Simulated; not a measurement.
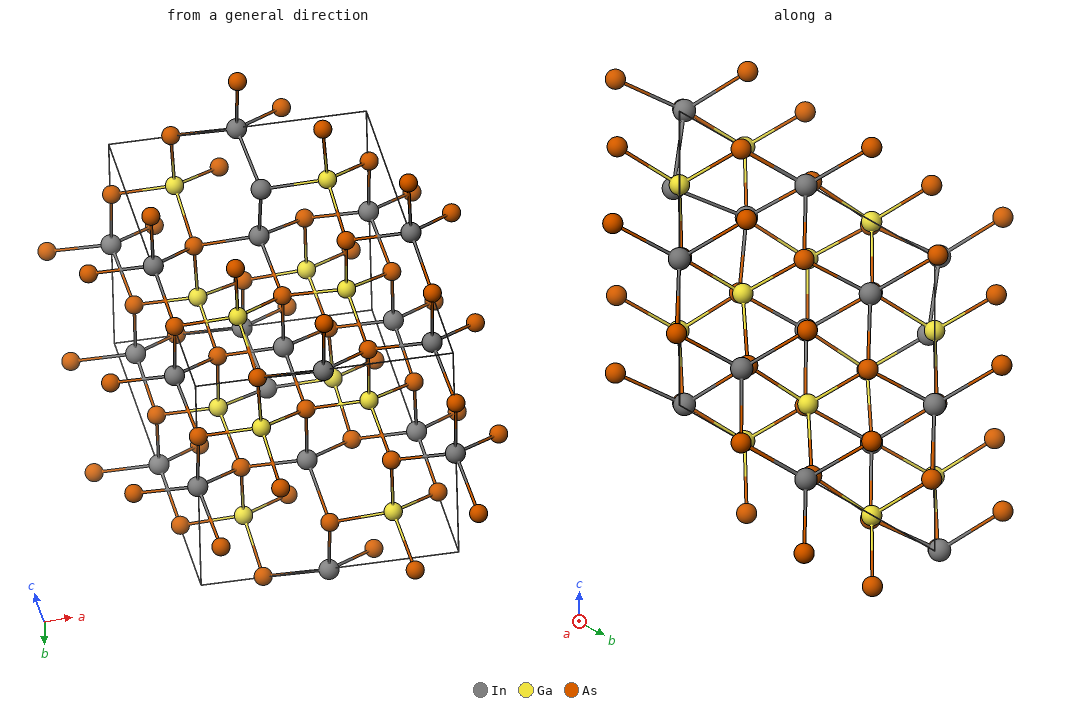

The structure above is drawn in ball-and-stick style and viewed from a general direction and along the a axis. Lines trace the edges of the simulation cell. A few atoms beyond the faces are included.

Cell dimensions are a = 10.34 Å, b = 10.34 Å, c = 10.34 Å, α = 109.04°, β = 109.69°, γ = 109.69°.

The composition is In₉Ga₈As₁₅.

What kind of lattice is this?

Answer. Face-centred orthorhombic.

To which atoms is each As bonded?

Answer. Each As has two In and two Ga in a distorted tetrahedral arrangement (about 2.6 to 2.7 Å to In, 2.5 Å to Ga).

What is the topology of the bonding, in broad terms?

Answer. The bonds build a three-dimensional framework.

It derives from a structure listed in the Materials Project, repeated into a supercell with a point defect put in. The atoms were relaxed in a fixed cell with DFT PBE, scalar-relativistic, plane waves, PAW.

Run time: the PBE relaxation behind this (32 atoms in its input) needed 12 min of wall time on 4 threads of Arm Neoverse V2, with a peak memory of 4.7 GiB. The host was shared with other jobs. The program was a development build.
